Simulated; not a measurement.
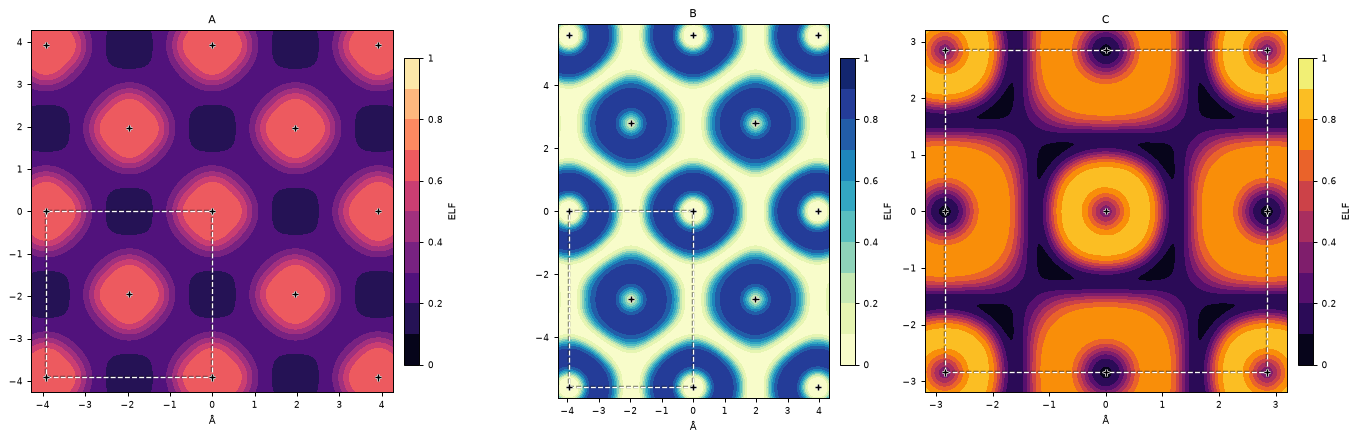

The electron localisation function of 3 systems, each on a plane through atoms (crosses mark nuclei in the plane).

These are results of DFT, PBEsol, PAW with the program's default frozen-core files, scalar-relativistic; relaxation of cell and atoms, not measurements.

System 1: YSe, the (001) plane of the conventional cell. Space group Fm-3m; computed without spin polarisation.

```
Y Se
1.0
     5.69065    0.00000    0.00000
     0.00000    5.69065    0.00000
     0.00000    0.00000    5.69065
Y Se
4 4
Cartesian
  2.8453 0.0000 0.0000
  0.0000 2.8453 0.0000
  0.0000 0.0000 2.8453
  2.8453 2.8453 2.8453
  0.0000 0.0000 0.0000
  2.8453 2.8453 0.0000
  2.8453 0.0000 2.8453
  0.0000 2.8453 2.8453
```

System 2: Pt, the (100) plane of the conventional cell. Space group Fm-3m.

```xyz
4
Lattice="3.9192 0.0000 0.0000 0.0000 3.9192 0.0000 0.0000 0.0000 3.9192" Properties=species:S:1:pos:R:3 pbc="T T T"
Pt    0.0000    0.0000    0.0000
Pt    1.9596    1.9596    0.0000
Pt    1.9596    0.0000    1.9596
Pt    0.0000    1.9596    1.9596
```

System 3: CsCl, the (011) plane of the conventional cell. Space group Pm-3m; computed pressure about 2 GPa in this cell.

```
Cs Cl
1.0
     3.95293    0.00000    0.00000
     0.00000    3.95293    0.00000
     0.00000    0.00000    3.95293
Cs Cl
1 1
Cartesian
  0.0000 0.0000 0.0000
  1.9765 1.9765 1.9765
```

### Which map belongs to which system?

Panel A is system 2, Pt: the plane holds Pt. Pt–Pt (2.77 Å): the ELF is about 0.30 at the midpoint; no localised pair shows between them. Panel B is system 3, CsCl: the plane holds Cs and Cl. Cs–Cl (3.42 Å): the ELF is about 0.05 at the midpoint; a largely ionic contact. Panel C is system 1, YSe: the plane holds Y and Se. Y–Se (2.85 Å): the ELF is about 0.25 at the midpoint (no localised pair shows between them).

Cost: 3 timed runs behind this (PBEsol relaxation) needed 6.6 to 17 s of wall time each, on one thread of Arm Neoverse V1. Launch command of the longest: `dft run input.yaml --threads 1 --pin off --max-ram 2560MiB --backend cpu --events-out ev --progress --plain --runs-dir out`. The hosts were shared with other jobs. The program was a development build.
